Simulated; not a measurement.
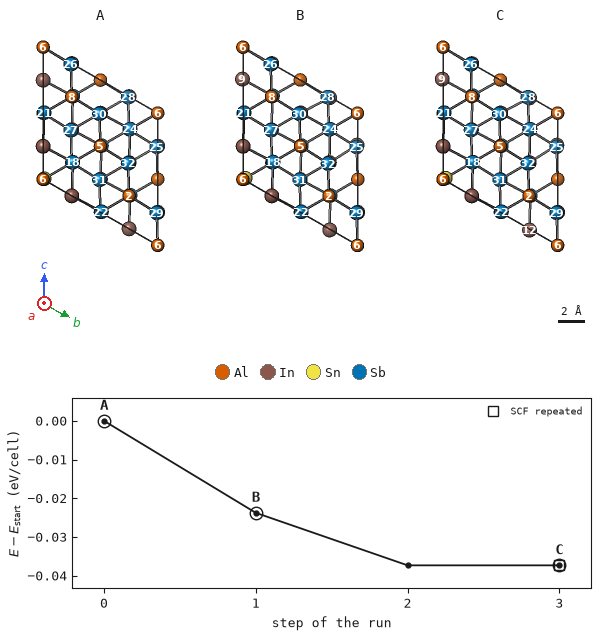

Frames of a relaxation of a defect cell of composition Al$_{8}$In$_{8}$SnSb$_{15}$, marked on the history of the run. A ball-and-stick model of the cell of the calculation, seen along the a axis.

Case: Sn on a Sb site (g), charge +0, atoms relaxed at the host's cell.

All numbers below come from DFT PBE, scalar-relativistic, plane waves, PAW.

The input:
```yaml
crystal:
  lattice:
    - [0.0, -9.0766373444, 6.430710872]
    - [-9.0766373444, 0.0, -6.430710872]
    - [9.0766373444, 0.0, -6.430710872]
  atoms:
    - { symbol: Al, position: [0.5, 0.5, 1.0] }
    - { symbol: Al, position: [1.0, 0.75, 0.25] }
    - { symbol: Al, position: [0.5, 0.75, 0.75] }
    - { symbol: Al, position: [0.5, 0.25, 0.25], spin: 0.2 }
    - { symbol: Al, position: [1.0, 0.5, 0.5] }
    - { symbol: Al, position: [1.0, 1.0, 1.0], spin: 0.2 }
    - { symbol: Al, position: [0.5, 1.0, 0.5] }
    - { symbol: Al, position: [1.0, 0.25, 0.75] }
    - { symbol: In, position: [0.25, 0.0, 0.75], spin: 0.2 }
    - { symbol: In, position: [0.75, 0.25, 0.0] }
    - { symbol: In, position: [0.25, 0.25, 0.5] }
    - { symbol: In, position: [0.25, 0.75, 0.0], spin: 0.2 }
    - { symbol: In, position: [0.75, 0.0, 0.25] }
    - { symbol: In, position: [0.75, 0.5, 0.75] }
    - { symbol: In, position: [0.25, 0.5, 0.25] }
    - { symbol: In, position: [0.75, 0.75, 0.5] }
    - { symbol: Sn, position: [0.25, 0.0088067331, 0.0088067331], spin: 0.2 }
    - { symbol: Sb, position: [0.75, 0.2588067331, 0.2588067331] }
    - { symbol: Sb, position: [0.25, 0.2588067331, 0.7588067331] }
    - { symbol: Sb, position: [0.25, 0.7588067331, 0.2588067331] }
    - { symbol: Sb, position: [0.75, 0.0088067331, 0.5088067331] }
    - { symbol: Sb, position: [0.75, 0.5088067331, 0.0088067331] }
    - { symbol: Sb, position: [0.25, 0.5088067331, 0.5088067331] }
    - { symbol: Sb, position: [0.75, 0.7588067331, 0.7588067331] }
    - { symbol: Sb, position: [0.5, 0.9911932669, 0.7411932669] }
    - { symbol: Sb, position: [1.0, 0.2411932669, 0.9911932669] }
    - { symbol: Sb, position: [0.5, 0.2411932669, 0.4911932669] }
    - { symbol: Sb, position: [0.5, 0.7411932669, 0.9911932669] }
    - { symbol: Sb, position: [1.0, 0.9911932669, 0.2411932669] }
    - { symbol: Sb, position: [1.0, 0.4911932669, 0.7411932669] }
    - { symbol: Sb, position: [0.5, 0.4911932669, 0.2411932669] }
    - { symbol: Sb, position: [1.0, 0.7411932669, 0.4911932669] }
  host:
    lattice:
      - [4.5383186722, 0.0, 0.0]
      - [0.0, 4.5383186722, 0.0]
      - [0.0, 0.0, 6.430710872]
    atoms:
      - { symbol: Al, position: [0.0, 0.0, 0.0] }
      - { symbol: In, position: [0.5, 0.5, 0.5] }
      - { symbol: Sb, position: [0.0, 0.5, 0.2323865338] }
      - { symbol: Sb, position: [0.5, 0.0, 0.7676134662] }
basis:
  ecutwfc: 420
  xc_grid: 2
kpoints:
  mp_grid: { grid: [2, 2, 2], shift: [0.5, 0.5, 0.5] }
hamiltonian:
  xc: pbe
scf:
  occupations: { method: gaussian, width: 0.02 }
output:
  forces: true
  stress: false
  eigenvalues: true
  populations: true
  charged_corrections:
    defect_position: [0.25, 0.00880673, 0.00880673]
    epsilon: [[18.0148, 0.0, 0.0], [0.0, 18.0148, 0.0], [0.0, 0.0, 16.9512]]
  write_density: true
  write_potential: true
  elf: true
  volumetric_format: npy
magnetization:
  spin_polarized: true
relax:
  adjacent_minimum: "off"
  f_tol: 0.025
  max_steps: 45
```

Run as
```bash
dft run input.yaml --threads 4 --pin off --max-ram 10240MiB --backend cpu --events-out ev --progress --plain --runs-dir out
```

Question: What happens along the run?

Answer: The atom that moves furthest is Sn17 (0.13 Å along [0 1 1]). Largest moves by element: Sn 0.13 Å, In 0.11 Å, Sb 0.04 Å, Al 0.03 Å. The cell doesn't change. Near-neighbour distances that change, for instance: In12–Sb20 2.848 → 2.911 Å, Al4–Sn17 2.717 → 2.677 Å, In11–Sb19 2.848 → 2.885 Å, Al3–Sb24 2.717 → 2.698 Å. Among the angles between lasting bonds that change: In9–Sn17–In12 105.6° → 98.2°, Al4–Sn17–Al6 113.3° → 118.4°, Sn17–In12–Sb28 111.4° → 115.0°. The energy falls by 37.3 meV per cell of the calculation in 2 accepted moves (3 points after the start). The largest force component goes from 0.2 to 0.024 eV/Å. 1 step only repeated the SCF at the same geometry. The program noted that the starting moments weren't kept. From step 0 to 1: Sn17 moves most (0.12 Å), energy −23.8 meV per cell of the calculation. From step 1 to 3: Sb atoms move most (0.02 Å), energy −13.6 meV per cell of the calculation.

| step | E − E(0), meV/atom | largest force component, eV/Å | note |
| --- | --- | --- | --- |
| 0 | 0.00 | 0.1981 |  |
| 1 | -0.74 | 0.1631 |  |
| 2 | -1.17 | 0.0244 |  |
| 3 | -1.17 | 0.0245 | same geometry, SCF repeated |

Timing: the PBE relaxation behind this (32 atoms in its input) took 7.9 min on 4 threads of Arm Neoverse V1, with a peak memory of 4.5 GiB. The machine was shared, and the program was a development build.
